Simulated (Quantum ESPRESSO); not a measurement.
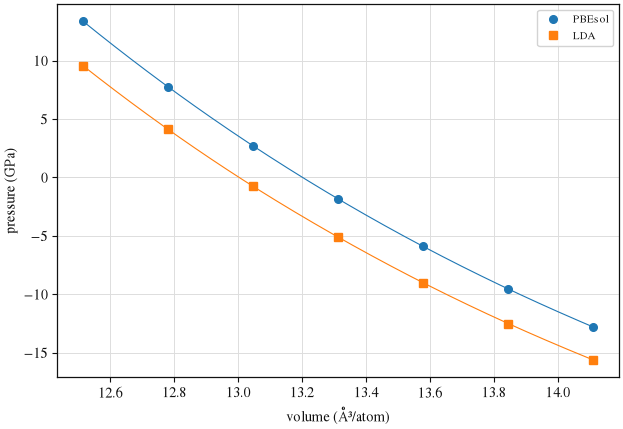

Caption: Pressure against volume, with one curve for each functional, for Si₂Mo (space group P6_222).

Settings that differ: PBEsol: potentials GBRV-1.5-PBEsol; LDA: potentials GBRV-1.5-LDA.

The fitted equilibrium volumes, smallest first, are LDA 13.015, PBEsol 13.213 Å³/atom. The fitted bulk moduli, smallest first, are PBEsol 221.9, LDA 228.3 GPa. For PBEsol, the pressure falls from 13.38 GPa at volume 12.51 Å³/atom to −12.81 GPa at 14.11 Å³/atom, and changes sign near 13.20 Å³/atom. For LDA, the pressure falls from 9.57 GPa at volume 12.51 Å³/atom to −15.63 GPa at 14.11 Å³/atom, and changes sign near 13.00 Å³/atom.

How it was computed, with Quantum ESPRESSO 7.5: plane-wave DFT, no spin polarisation; energies at scaled volumes of the given cell, shape and fractions fixed, counted from the fit's minimum, third-order Birch-Murnaghan fit. All runs: no spin polarisation.

| setting | value |
| --- | --- |
| k mesh | 7×7×4 |
| occupations | Fermi–Dirac |
| smearing width | 0.05 eV |
| wave cutoff | 612.3 eV |
| density cutoff | 4898 eV |

Caveats: shape and atomic fractions are frozen while scaling, which makes layered, chain and framework solids too stiff.

Wall time of the runs with 9 atoms in the input: LDA single point (7 runs), 71 to 95 s each; PBEsol single point (7 runs), 84 s to 1.9 min each; LDA equation of state, 10 min; PBEsol equation of state, 11 min. They ran on 2 MPI ranks of AMD EPYC 7R43 (Zen 3). Each time covers all that its run computed. The hosts were shared with other jobs, which can slow a run.
